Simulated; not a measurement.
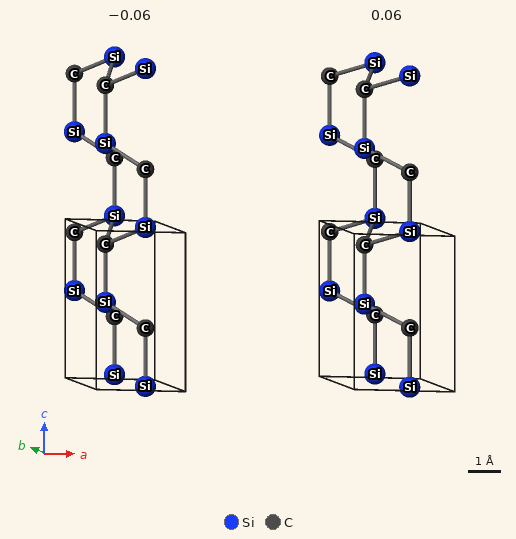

Crystalline SiC (set up in P6_3mc), under biaxial strain in the a–b plane (c and atoms relaxed), with energies (extrapolated to zero smearing) counted from the relaxed crystal, which is the row at zero. The picture shows the first and the last member. Style: ball-and-stick. Shown: the cell of the calculation, repeated 1 × 2 × 2 with one cell outlined, slightly off an axis.

Computed with an electronic-structure code: DFT r2SCAN, scalar-relativistic, plane waves, PAW. Set-up: plane-wave cutoff 500 eV; k-point mesh 12 × 12 × 6; occupations gaussian; smearing width 0.02 eV; no spin polarisation; force threshold 0.008 eV/Å.

```
strain  energy (meV/atom)  a (Å)  c (Å)  band gap (eV)
 −0.06             167.34  2.891  5.109           1.72
 −0.04              71.28  2.952  5.086           2.09
 −0.02              17.07  3.014  5.066           2.40
   0.0               0.00  3.075  5.048           2.65
  0.02              15.55  3.137  5.032           2.78
  0.04                  ?      ?      ?              ?
  0.06             127.48  3.260  5.005           2.31
```

**Fill in the missing row.**

A parabola through three neighbouring rows (0.0, 0.02, 0.06) gives, with Lagrange weights, (−0.3333)(0.00) + (1.0000)(15.55) + (0.3333)(127.48) = 58.04 meV/atom. The calculation gives 59.41 meV/atom (a = 3.198 Å, c = 5.017 Å). The estimate is 1.37 meV/atom too low. For the gap a parabola through the rows 0.0, 0.02, 0.06 gives 2.67 eV, and the calculation 2.59 eV (semilocal gaps, lower than measured ones as a rule). From the first member to the last: Si–Si 2.891 → 3.260 Å, C–Si 1.803 → 1.975 Å, C–Si 1.872 → 1.904 Å.

The whole series:

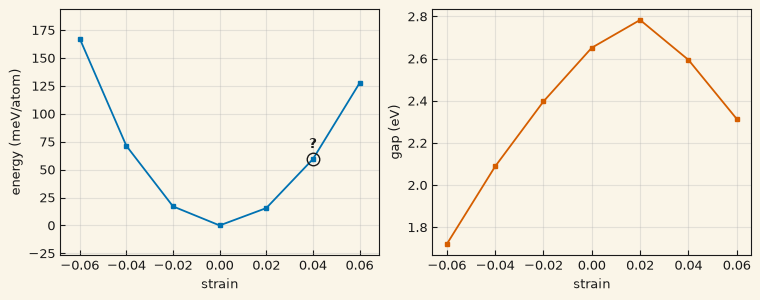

Whether another phase lies lower wasn't checked.

Wall time of the runs with 4 atoms in the input, where recorded: r2SCAN single point, 6.9 s on one thread of Intel Xeon Platinum 8375C (Ice Lake); r2SCAN cell relaxation (6 runs), 49 to 64 s each on one thread of Arm Neoverse V1. Launch command: `dft run input.yaml --threads 1 --pin off --max-ram 2560MiB --backend cpu --events-out ev --progress --plain --runs-dir out`. Each time covers all that its run computed. The hosts were shared with other jobs. The program was a development build.
